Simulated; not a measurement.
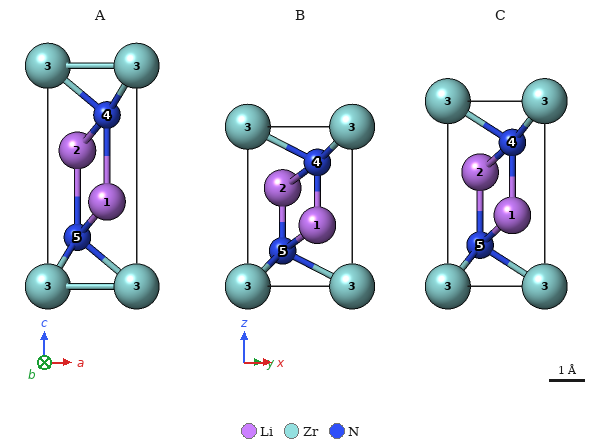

A scan of crystalline Li$_{2}$ZrN$_{2}$ (P-3m1): the ratio of the cell's length along z to its lengths across, counted as 1 for the reference, is changed at fixed volume (a c/a path), with the atoms kept at their fractional coordinates. x, y and z are the Cartesian axes of the input. Style: ball-and-stick. Shown: the cell of the calculation, along the b axis.

Computed with DFT PBEsol, scalar-relativistic, plane waves, PAW. (plane-wave cutoff 420 eV; k-point mesh 12 × 12 × 6; occupations gaussian; smearing width 0.05 eV; no spin polarisation). Energies (free energies at the smearing named) are counted from the cell as listed in its source, which wasn't relaxed.

Order these geometries by energy, lowest first.

Lowest first: C (the relative ratio 1.00, 0 meV/atom), B (the relative ratio 0.80, 213 meV/atom), A (the relative ratio 1.30, 351 meV/atom). Over the whole scan: the lowest computed point lies at the relative ratio 1.00 (0 meV/atom). The end points stand at 213 meV/atom (0.80) and 351 meV/atom (1.30). The unrelaxed reference is under a pressure of −2.8 GPa. The distortion keeps the space group P-3m1. At the relative ratio 1.30 the cell of the drawing goes a 3.278 → 3.004 Å, b 3.278 → 3.004 Å, c 5.434 → 6.472 Å. The band gap on the mesh, 1.68 eV in the reference, closes at 1.30.

Cost: 9 of the runs behind this (PBEsol single point; inputs of 5 atoms) needed 2.4 to 3 s of wall time each (median 2.5 s), on one thread (processor not recorded). Launch command: `dft run input.yaml --threads 1 --pin off --max-ram 1228MiB --backend cpu --events-out ev --progress --plain --runs-dir out`. The program was a development build.
